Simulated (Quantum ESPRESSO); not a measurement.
# Relaxation of cell and atoms of SnTe (part 2 of 4)

Continued. System: SnTe (Fm-3m, 2 atoms in the cell). Method: Kohn-Sham DFT of a periodic cell, PBE, SSSP 1.3 efficiency PBE, no spin polarisation (Quantum ESPRESSO 7.5); cutoff 938.79 eV, 7×7×7 k-mesh, fermi-dirac of 0.05 eV. The structure derives from an entry of the Crystallography Open Database.

Geometry of the input (Å; fractional positions):
```
0.0000  3.1509  3.1509
3.1509  0.0000  3.1509
3.1509  3.1509  0.0000
Te 0.5000  0.5000  0.5000
Sn 0.0000  0.0000  0.0000
```

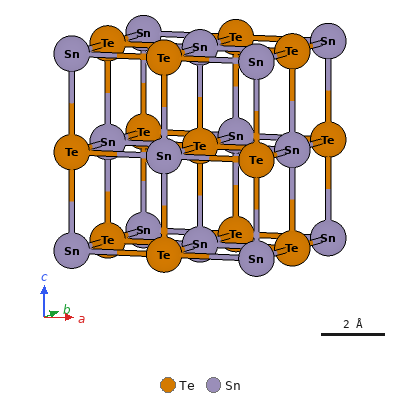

Fig. 1: The structure as given in the input (ball-and-stick view of the cell 4 times as large as that of the calculation, set on its symmetry axes, seen slightly off an axis). An atom can appear more than once, as a periodic image.

## Output, continued
```
     iteration #  3     ecut=    69.00 Ry     beta= 0.50
     Davidson diagonalization with overlap
     ethr =  4.32E-08,  avg # of iterations =  2.1

     total energy              =    -189.77070898 Ry
     estimated scf accuracy    <       0.00000172 Ry

     iteration #  4     ecut=    69.00 Ry     beta= 0.50
     Davidson diagonalization with overlap
     ethr =  8.61E-09,  avg # of iterations =  2.0

     total energy              =    -189.77075980 Ry
     estimated scf accuracy    <       0.00000015 Ry

     iteration #  5     ecut=    69.00 Ry     beta= 0.50
     Davidson diagonalization with overlap
     ethr =  7.68E-10,  avg # of iterations =  2.7

     total energy              =    -189.77077215 Ry
     estimated scf accuracy    <          5.1E-09 Ry

     iteration #  6     ecut=    69.00 Ry     beta= 0.50
     Davidson diagonalization with overlap
     ethr =  2.56E-11,  avg # of iterations =  3.0

     total energy              =    -189.77077520 Ry
     estimated scf accuracy    <          6.7E-10 Ry

     iteration #  7     ecut=    69.00 Ry     beta= 0.50
     Davidson diagonalization with overlap
     ethr =  3.36E-12,  avg # of iterations =  2.5

     End of self-consistent calculation

          k = 0.0000 0.0000 0.0000 (  4015 PWs)   bands (ev):

   -12.4285 -12.4285 -12.4165 -12.4165 -12.4165  -3.9890   5.2708   7.1614
     7.1614   7.1614  13.2420  13.2420  13.2420  14.0833  14.0833  14.0833

          k = 0.1042 0.1042-0.1042 (  4065 PWs)   bands (ev):

   -12.4296 -12.4296 -12.4160 -12.4148 -12.4148  -3.7931   4.0422   7.1878
     7.1878   8.0407  12.1823  12.1823  12.3017  14.1692  14.5668  14.5668

          k = 0.2084 0.2084-0.2084 (  4071 PWs)   bands (ev):

   -12.4327 -12.4327 -12.4151 -12.4103 -12.4103  -3.2479   2.2528   7.2998
     7.2998   8.8740  10.7615  10.7615  11.0502  15.0188  15.8566  15.8566

          k = 0.3126 0.3126-0.3126 (  4098 PWs)   bands (ev):

   -12.4355 -12.4355 -12.4144 -12.4064 -12.4064  -2.5944   0.9025   7.4773
     7.4773   9.3484   9.8480   9.8480  10.1392  16.9162  17.7977  17.7977

          k = 0.2084-0.0000 0.0000 (  4072 PWs)   bands (ev):

   -12.4327 -12.4271 -12.4176 -12.4135 -12.4135  -3.7278   4.0375   6.7172
     6.7172   8.7855  10.6800  13.0706  13.2917  13.2917  15.3985  15.3985

          k = 0.3126 0.1042-0.1042 (  4075 PWs)   bands (ev):

   -12.4369 -12.4279 -12.4173 -12.4104 -12.4094  -3.2983   2.8063   6.4835
     6.6668   8.3075  10.7725  12.5570  12.5613  13.3670  16.4712  16.6634

          k = 0.4168 0.2084-0.2084 (  4074 PWs)   bands (ev):

   -12.4394 -12.4313 -12.4149 -12.4080 -12.4056  -2.6549   1.4072   6.4616
     6.5966   7.8186  11.0674  11.3505  12.1459  14.4828  18.1724  18.5076

          k =-0.2084-0.4168 0.4168 (  4089 PWs)   bands (ev):

   -12.4384 -12.4340 -12.4131 -12.4072 -12.4056  -2.3653   0.8901   5.9375
     7.0529   8.2711  10.4204  10.6751  12.4443  16.4327  17.2978  17.6324

          k =-0.1042-0.3126 0.3126 (  4082 PWs)   bands (ev):

   -12.4344 -12.4343 -12.4139 -12.4092 -12.4080  -2.8729   1.7555   5.7750
     7.6144   9.1661  10.0342  10.1568  12.9931  15.1504  15.7382  18.6693

          k =-0.0000-0.2084 0.2084 (  4087 PWs)   bands (ev):

   -12.4325 -12.4303 -12.4157 -12.4132 -12.4111  -3.4789   3.0840   6.2314
     7.6455   9.0697  10.6975  10.7177  13.0563  14.5193  14.6755  16.4454

          k = 0.4168-0.0000 0.0000 (  4072 PWs)   bands (ev):

   -12.4441 -12.4241 -12.4202 -12.4066 -12.4066  -3.0102   2.9201   5.9260
     5.9260   6.5223  11.9498  12.7341  13.9888  13.9888  17.5098  18.1446

          k = 0.5210 0.1042-0.1042 (  4082 PWs)   bands (ev):

   -12.4483 -12.4249 -12.4195 -12.4044 -12.4034  -2.4952   2.1797   5.0147
     5.7911   6.2582  12.1262  13.4351  13.5942  14.3799  19.2373  19.4028

          k =-0.1042-0.5210 0.5210 (  4093 PWs)   bands (ev):

   -12.4465 -12.4285 -12.4152 -12.4058 -12.4032  -2.1153   1.4444   4.2991
     6.1124   6.9370  12.1992  12.4551  14.1030  14.8379  17.7176  18.1262

          k = 0.0000-0.4168 0.4168 (  4089 PWs)   bands (ev):

   -12.4404 -12.4324 -12.4101 -12.4100 -12.4061  -2.3395   1.4083   4.5200
     6.8399   7.9012  10.9307  11.5451  14.2759  16.4158  16.4266  16.4630

          k = 0.6251-0.0000 0.0000 (  4092 PWs)   bands (ev):

   -12.4551 -12.4222 -12.4217 -12.4009 -12.4009  -2.2079   2.7076   3.9511
     5.4146   5.4146  11.3626  14.8822  14.8822  15.9859  18.6152  20.2518

          k = 0.0000-0.6251 0.6251 (  4105 PWs)   bands (ev):

   -12.4542 -12.4234 -12.4204 -12.4016 -12.4008  -2.0282   2.3880   3.4282
     5.5254   5.8986  11.8775  14.0255  14.4543  16.2666  19.2775  19.4513

          k = 0.4168 0.2084 0.0000 (  4086 PWs)   bands (ev):

   -12.4412 -12.4285 -12.4168 -12.4071 -12.4068  -2.8103   2.1186   5.3972
     6.4507   7.8003  11.2117  12.2641  12.8944  14.4637  17.3086  18.2912

          k =-0.2084-0.4168 0.6251 (  4087 PWs)   bands (ev):

   -12.4430 -12.4306 -12.4133 -12.4084 -12.4037  -2.2693   1.3650   5.0052
     5.5764   8.4640  10.2332  13.0418  13.7753  14.9195  16.7974  18.6796

          k =-0.1042-0.5210 0.7293 (  4089 PWs)   bands (ev):

   -12.4505 -12.4256 -12.4182 -12.4047 -12.4010  -2.1133   2.0268   4.0735
     4.8702   7.1348  12.2137  12.4545  15.2544  15.3319  17.7351  19.7529

          k = 0.0000-0.4168 0.6251 (  4088 PWs)   bands (ev):

   -12.4474 -12.4286 -12.4134 -12.4090 -12.4010  -1.9967   1.6797   3.9773
     4.8034   8.2568  10.7940  13.6957  14.7452  15.2011  16.4981  19.8054

     the Fermi energy is     9.5817 ev

!    total energy              =    -189.77077622 Ry
     estimated scf accuracy    <          1.3E-11 Ry
     smearing contrib. (-TS)   =      -0.00002158 Ry
     internal energy E=F+TS    =    -189.77075463 Ry

     The total energy is F=E-TS. E is the sum of the following terms:
     one-electron contribution =     -65.24196785 Ry
     hartree contribution      =      45.56510690 Ry
     xc contribution           =     -62.10790154 Ry
     ewald contribution        =    -107.98599214 Ry

     convergence has been achieved in   7 iterations

     Forces acting on atoms (cartesian axes, Ry/au):

     atom    1 type  1   force =    -0.00000000    0.00000000    0.00000000
     atom    2 type  2   force =     0.00000000   -0.00000000    0.00000000

     Total force =     0.000000     Total SCF correction =     0.000000

     Computing stress (Cartesian axis) and pressure

          total   stress  (Ry/bohr**3)                   (kbar)     P=       76.58
   0.00052055   0.00000000   0.00000000           76.58        0.00        0.00
   0.00000000   0.00052055   0.00000000            0.00       76.58        0.00
   0.00000000   0.00000000   0.00052055            0.00        0.00       76.58

     Energy error            =      3.9E-02 Ry
     Gradient error          =      1.4E-31 Ry/Bohr
     Cell gradient error     =      1.2E+02 kbar

     number of scf cycles    =   2
     number of bfgs steps    =   1

     enthalpy           old  =    -189.2085769224 Ry
     enthalpy           new  =    -189.2476675481 Ry

     CASE: enthalpy          _new < enthalpy          _old

     new trust radius        =       0.1849568697 bohr
     new conv_thr            =            4.0E-12 Ry

     new unit-cell volume =    332.86532 a.u.^3 (    49.32555 Ang^3 )
     density =      8.29200 g/cm^3

CELL_PARAMETERS (bohr)
   0.000000000   5.500635297   5.500635297
   5.500635297   0.000000000   5.500635297
   5.500635297   5.500635297   0.000000000

ATOMIC_POSITIONS (bohr)
Te               5.5006352965        5.5006352965        5.5006352965
Sn               0.0000000000       -0.0000000000        0.0000000000

     NEW-OLD atomic charge density approx. for the potential
     New effective cutoffs (rho, wfc):  645.54   80.82

     Self-consistent Calculation

     iteration #  1     ecut=    69.00 Ry     beta= 0.50
     Davidson diagonalization with overlap
     ethr =  1.00E-06,  avg # of iterations =  8.2

     total energy              =    -189.72150166 Ry
     estimated scf accuracy    <       0.00009390 Ry

     iteration #  2     ecut=    69.00 Ry     beta= 0.50
     Davidson diagonalization with overlap
     ethr =  4.70E-07,  avg # of iterations =  1.1

     total energy              =    -189.72154943 Ry
     estimated scf accuracy    <       0.00001837 Ry

     iteration #  3     ecut=    69.00 Ry     beta= 0.50
     Davidson diagonalization with overlap
     ethr =  9.18E-08,  avg # of iterations =  1.0

     total energy              =    -189.72156062 Ry
     estimated scf accuracy    <       0.00000089 Ry

     iteration #  4     ecut=    69.00 Ry     beta= 0.50
     Davidson diagonalization with overlap
     ethr =  4.45E-09,  avg # of iterations =  2.2

     total energy              =    -189.72156329 Ry
     estimated scf accuracy    <       0.00000003 Ry

     iteration #  5     ecut=    69.00 Ry     beta= 0.50
     Davidson diagonalization with overlap
     ethr =  1.54E-10,  avg # of iterations =  3.5

     total energy              =    -189.72156395 Ry
     estimated scf accuracy    <          7.7E-10 Ry

     iteration #  6     ecut=    69.00 Ry     beta= 0.50
     Davidson diagonalization with overlap
     ethr =  3.86E-12,  avg # of iterations =  3.6

     total energy              =    -189.72156411 Ry
     estimated scf accuracy    <          2.1E-10 Ry

     iteration #  7     ecut=    69.00 Ry     beta= 0.50
     Davidson diagonalization with overlap
     ethr =  1.03E-12,  avg # of iterations =  2.0

     total energy              =    -189.72156415 Ry
     estimated scf accuracy    <          2.5E-11 Ry

     iteration #  8     ecut=    69.00 Ry     beta= 0.50
     Davidson diagonalization with overlap
     ethr =  1.23E-13,  avg # of iterations =  2.0

     End of self-consistent calculation

          k = 0.0000 0.0000 0.0000 (  4015 PWs)   bands (ev):

   -10.2974 -10.2974 -10.2717 -10.2717 -10.2717  -2.9689   8.3773   9.0721
     9.0721   9.0721  15.9490  15.9490  15.9490  16.1144  16.1144  16.1144

          k = 0.1093 0.1093-0.1093 (  4065 PWs)   bands (ev):

   -10.2999 -10.2999 -10.2711 -10.2686 -10.2686  -2.7317   6.3381   9.0970
     9.0970  10.6218  14.6135  14.6135  14.7953  16.3201  16.6794  16.6794

          k = 0.2187 0.2187-0.2187 (  4071 PWs)   bands (ev):

   -10.3063 -10.3063 -10.2701 -10.2603 -10.2603  -2.0578   4.0444   9.2208
     9.2208  11.4546  12.9597  12.9597  13.6023  17.3606  18.1223  18.1223

          k = 0.3280 0.3280-0.3280 (  4098 PWs)   bands (ev):

   -10.3120 -10.3120 -10.2693 -10.2533 -10.2533  -1.1940   2.3108   9.4358
     9.4358  11.6618  11.8959  11.8959  12.8463  19.6499  20.2730  20.2730

          k = 0.2187 0.0000-0.0000 (  4072 PWs)   bands (ev):

   -10.3063 -10.2950 -10.2740 -10.2663 -10.2663  -2.6513   6.4471   8.5198
     8.5198  11.3891  13.0049  14.9245  15.9059  15.9059  17.7420  17.7420

          k = 0.3280 0.1093-0.1093 (  4075 PWs)   bands (ev):

   -10.3153 -10.2967 -10.2737 -10.2607 -10.2588  -2.1181   4.7960   8.2297
     8.5220  10.4972  13.4143  14.7838  15.0602  15.7645  18.8832  19.0614

          k = 0.4374 0.2187-0.2187 (  4074 PWs)   bands (ev):

   -10.3207 -10.3037 -10.2698 -10.2564 -10.2517  -1.2783   2.9626   8.2358
     8.3545   9.9545  13.5083  13.6843  14.9630  16.6765  20.8704  21.0730

          k =-0.2187-0.4374 0.4374 (  4089 PWs)   bands (ev):

   -10.3185 -10.3095 -10.2667 -10.2548 -10.2517  -0.8649   2.2640   7.6097
     8.8941  10.4469  12.6329  13.1660  15.2087  18.8734  19.9961  20.0508

          k =-0.1093-0.3280 0.3280 (  4082 PWs)   bands (ev):

   -10.3101 -10.3100 -10.2679 -10.2582 -10.2564  -1.5733   3.4423   7.3941
     9.5921  11.4787  12.1654  12.7545  15.6003  17.5351  17.9301  21.4188

          k =-0.0000-0.2187 0.2187 (  4087 PWs)   bands (ev):

   -10.3060 -10.3014 -10.2706 -10.2656 -10.2620  -2.3456   5.1499   7.9158
     9.6569  11.8370  12.8988  13.0332  15.2931  16.7508  17.0781  18.8944

          k = 0.4374 0.0000-0.0000 (  4072 PWs)   bands (ev):

   -10.3307 -10.2895 -10.2790 -10.2536 -10.2536  -1.7435   5.0325   7.5625
     7.5625   8.3993  13.6779  15.8624  16.8232  16.8232  20.1000  20.7669

          k = 0.5467 0.1093-0.1093 (  4082 PWs)   bands (ev):

   -10.3398 -10.2913 -10.2779 -10.2496 -10.2475  -1.0482   3.9541   6.5418
     7.3979   8.1620  13.9514  16.1627  16.4312  17.6461  22.0570  22.2155

          k =-0.1093-0.5467 0.5467 (  4093 PWs)   bands (ev):

   -10.3362 -10.2988 -10.2701 -10.2525 -10.2472  -0.4911   2.9378   5.6592
     7.7709   8.9723  14.7661  15.0126  16.4611  17.9261  20.4529  20.5282

          k =-0.0000-0.4374 0.4374 (  4089 PWs)   bands (ev):

   -10.3230 -10.3066 -10.2606 -10.2605 -10.2525  -0.8365   2.9900   5.8672
     8.6292  10.0393  13.3051  14.3811  16.8201  18.6803  18.9042  19.2900

          k = 0.6561-0.0000 0.0000 (  4092 PWs)   bands (ev):

   -10.3545 -10.2850 -10.2831 -10.2430 -10.2430  -0.6189   4.4340   5.6377
     6.9532   6.9532  13.0333  18.0138  18.0138  19.5227  21.4048  23.3757

          k = 0.0000-0.6561 0.6561 (  4105 PWs)   bands (ev):

   -10.3526 -10.2885 -10.2798 -10.2443 -10.2427  -0.3441   4.2017   4.5875
     7.0817   7.7238  13.6580  16.9536  17.5762  19.5709  21.9367  22.3116

          k = 0.4374 0.2187 0.0000 (  4086 PWs)   bands (ev):

   -10.3246 -10.2981 -10.2728 -10.2548 -10.2539  -1.4863   3.9357   6.9121
     8.2092   9.9721  13.6082  14.8571  15.1906  17.2690  19.7917  21.0954

          k =-0.2187-0.4374 0.6561 (  4087 PWs)   bands (ev):

   -10.3287 -10.3028 -10.2666 -10.2573 -10.2482  -0.7288   2.8794   6.4800
     7.1984  10.7693  12.4815  15.6792  16.4234  17.6051  19.3028  21.2827

          k =-0.1093-0.5467 0.7654 (  4089 PWs)   bands (ev):

   -10.3449 -10.2929 -10.2756 -10.2503 -10.2430  -0.4865   3.7161   5.4363
     6.2888   9.1879  14.3148  14.8615  18.4343  18.4776  20.4815  22.7796

          k = 0.0000-0.4374 0.6561 (  4088 PWs)   bands (ev):

   -10.3384 -10.2990 -10.2668 -10.2584 -10.2431  -0.3085   3.2722   5.2301
     6.2598  10.5133  13.2413  15.9116  17.1305  18.2565  19.6535  22.4836

     the Fermi energy is    11.8562 ev

!    total energy              =    -189.72156417 Ry
     estimated scf accuracy    <          6.9E-13 Ry
     smearing contrib. (-TS)   =      -0.00041367 Ry
     internal energy E=F+TS    =    -189.72115049 Ry

     The total energy is F=E-TS. E is the sum of the following terms:
     one-electron contribution =     -57.16439573 Ry
     hartree contribution      =      43.06650624 Ry
     xc contribution           =     -62.29424911 Ry
     ewald contribution        =    -113.32901189 Ry

     convergence has been achieved in   8 iterations

     Forces acting on atoms (cartesian axes, Ry/au):

     atom    1 type  1   force =     0.00000000   -0.00000000   -0.00000000
     atom    2 type  2   force =    -0.00000000    0.00000000    0.00000000

     Total force =     0.000000     Total SCF correction =     0.000000

     Computing stress (Cartesian axis) and pressure

          total   stress  (Ry/bohr**3)                   (kbar)     P=      216.14
   0.00146927   0.00000000   0.00000000          216.14        0.00        0.00
   0.00000000   0.00146927   0.00000000            0.00      216.14        0.00
  -0.00000000   0.00000000   0.00146927           -0.00        0.00      216.14

     Energy error            =      2.1E-02 Ry
     Gradient error          =      8.1E-31 Ry/Bohr
     Cell gradient error     =      1.6E+01 kbar

     number of scf cycles    =   3
     number of bfgs steps    =   2

     enthalpy           old  =    -189.2476675481 Ry
     enthalpy           new  =    -189.2690096756 Ry

     CASE: enthalpy          _new < enthalpy          _old

     new trust radius        =       0.0191576246 bohr
     new conv_thr            =            4.0E-12 Ry

     new unit-cell volume =    338.13574 a.u.^3 (    50.10655 Ang^3 )
     density =      8.16275 g/cm^3

CELL_PARAMETERS (bohr)
   0.000000000   5.529514834   5.529514834
   5.529514834   0.000000000   5.529514834
   5.529514834   5.529514834   0.000000000

ATOMIC_POSITIONS (bohr)
Te               5.5295148344        5.5295148344        5.5295148344
Sn              -0.0000000000        0.0000000000        0.0000000000

     NEW-OLD atomic charge density approx. for the potential
     New effective cutoffs (rho, wfc):  638.81   79.97

     Self-consistent Calculation

     iteration #  1     ecut=    69.00 Ry     beta= 0.50
     Davidson diagonalization with overlap
     ethr =  1.00E-06,  avg # of iterations =  4.0

     Threshold (ethr) on eigenvalues was too large:
     Diagonalizing with lowered threshold

     Davidson diagonalization with overlap
     ethr =  3.41E-08,  avg # of iterations =  3.6

     total energy              =    -189.72875575 Ry
     estimated scf accuracy    <       0.00000716 Ry
```

The PBE cell relaxation behind this (2 atoms in its input) needed 2.5 min on one thread of Arm Neoverse V2. The command was `OMP_NUM_THREADS=1 pw.x -in pw.in > pw.out`. The host was shared with other jobs.
